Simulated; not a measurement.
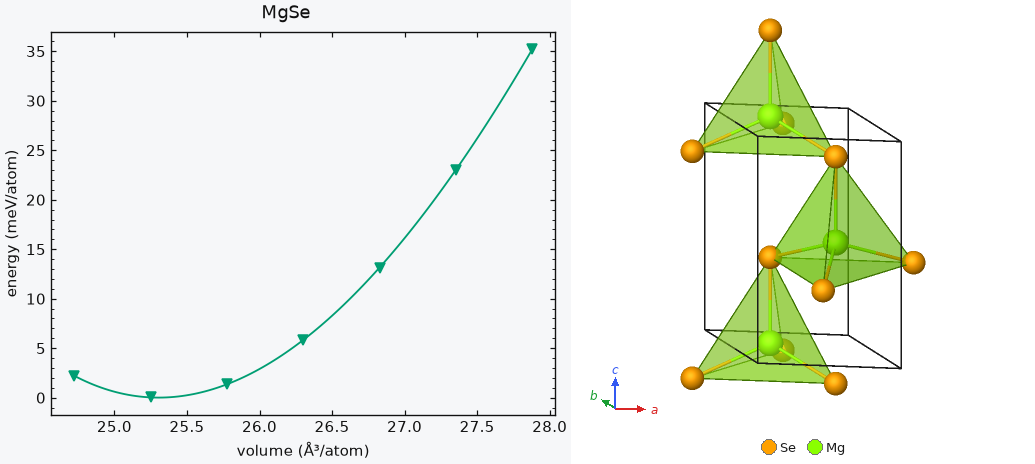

The figure shows the energy against volume for MgSe, space group P6_3mc (No. 186). The conventional cell is drawn beside the plot.

The given structure:
```
CELL_PARAMETERS angstrom
4.22147 0.00000 0.00000
-2.11073 3.65590 0.00000
0.00000 0.00000 6.81672
ATOMIC_POSITIONS crystal
Se 0.33333 0.66667 0.37669
Se 0.66667 0.33333 0.87669
Mg 0.33333 0.66667 0.99831
Mg 0.66667 0.33333 0.49831
```

Method: plane-wave DFT, no spin polarisation; energies at scaled volumes of the given cell, shape and fractions fixed, counted from the fit's minimum, third-order Birch-Murnaghan fit. Level: LDA.

```csv
setting,value
k mesh,7×7×4
occupations,Fermi–Dirac
smearing width,0.05 eV
potentials,built-in PAW
wave cutoff,420 eV
density cutoff,1680 eV
```

This calculation gives: equilibrium volume 25.30 Å³/atom and bulk modulus 50.8 GPa.

Now the level changes from LDA to PBEsol. How do these quantities change?

The equilibrium volume rises from 25.30 to 26.16 Å³/atom (+3.4 %) and the bulk modulus falls from 50.8 to 47.5 GPa (−6.5 %).

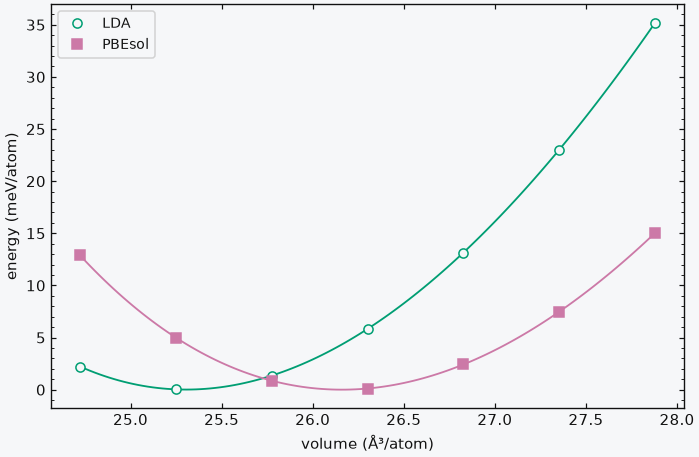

The two results together.

For both, limits of the calculation: the atomic fractions, and in a volume scan the shape, are frozen while scaling, which makes layered, chain and framework solids too stiff.

V0 and the bulk modulus come from third-order Birch–Murnaghan fits.

Wall times with 4 atoms in the input: PBEsol single point (7 runs), 3.3 to 5.6 s each; LDA single point (7 runs), 3.8 to 5.9 s each; PBEsol equation of state, 30 s; LDA equation of state, 32 s. They ran on one thread of Intel Xeon at 2.3 GHz. This isn't a like-for-like benchmark. The hosts were shared, so the times are rough. The program was a development build.
